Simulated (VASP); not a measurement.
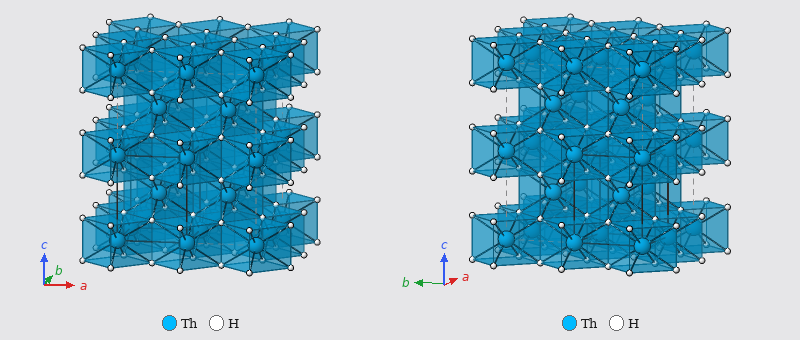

Polyhedra are drawn about Th (bonds: H–Th below 2.7 Å); other atoms are plain spheres. Two views of the same piece.

The compound is ThH₂ (space group I4/mmm, No. 139), taken as an entry of the Crystallography Open Database, as set up for an electronic-structure calculation.

Sharing among the drawn polyhedra:

```
site  polyhedron  corner-sharing neighbours  edge-sharing  face-sharing  bond (Å)
  Th   ThH8 cube                          0            12             0      2.40
```

They form a three-dimensional framework of edge-sharing cubes.

Timing: the PBE single point behind this (3 atoms in its input) took 76 s of wall time on one MPI rank of Intel Xeon Platinum 8488C (Sapphire Rapids). The host was shared with other jobs, which can slow a run.
